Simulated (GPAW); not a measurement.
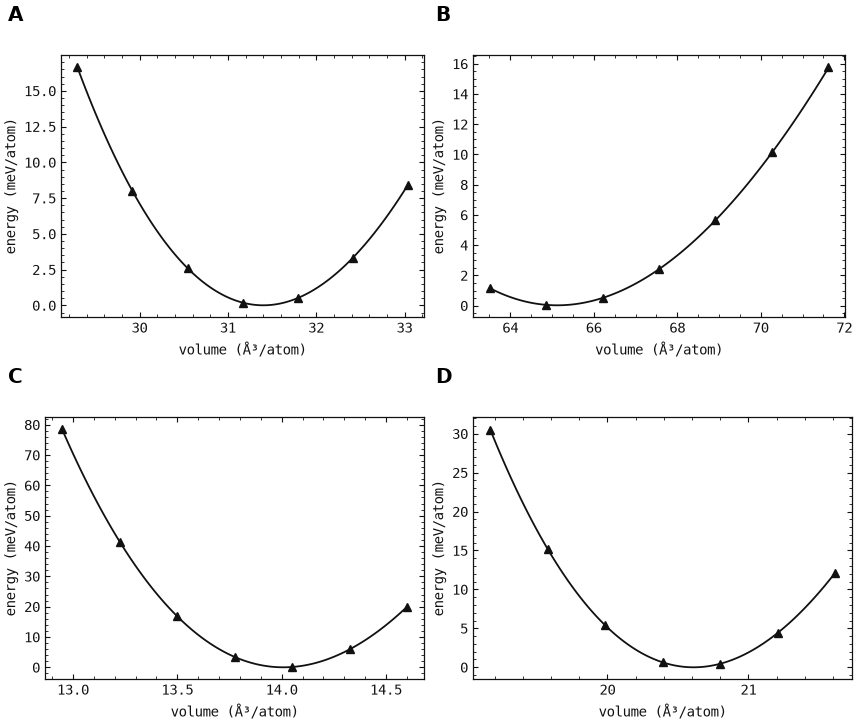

Each panel shows the energy against volume for one of these solids: Ba, Fm-3m (No. 225); LaMg, Pm-3m (No. 221); ScAs, Fm-3m (No. 225); Ta₂C, P-3m1 (No. 164).

Method: PAW DFT in plane waves, on a grid or in atomic orbitals, no spin polarisation; energies at scaled volumes of the given cell, shape and fractions fixed, counted from the fit's minimum, third-order Birch-Murnaghan fit (GPAW 26.7.0). Level: PBE.

**Match the panels to the solids.**

A is LaMg (energy from 0.19 meV/atom to 16.64 meV/atom, V0 31.4 Å³/atom, B0 34.1 GPa); B is Ba (energy from 0.03 meV/atom to 15.76 meV/atom, V0 65.12 Å³/atom, B0 8.8 GPa); C is Ta₂C (energy from 0.11 meV/atom to 78.46 meV/atom, V0 14.01 Å³/atom, B0 274 GPa); D is ScAs (energy from 0.46 meV/atom to 30.54 meV/atom, V0 20.61 Å³/atom, B0 86 GPa).

For LaMg, limits of the calculation: compensation charges of f shells cut short.

For Ta₂C, limits of the calculation: the atomic fractions, and in a volume scan the shape, are frozen while scaling, which makes layered, chain and framework solids too stiff.

Run times: 4 timed runs behind this (PBE equation of state) needed 56 s to 5.1 min of wall time each, on one thread of various Arm Neoverse and Intel Xeon processors. The hosts were shared with other jobs.
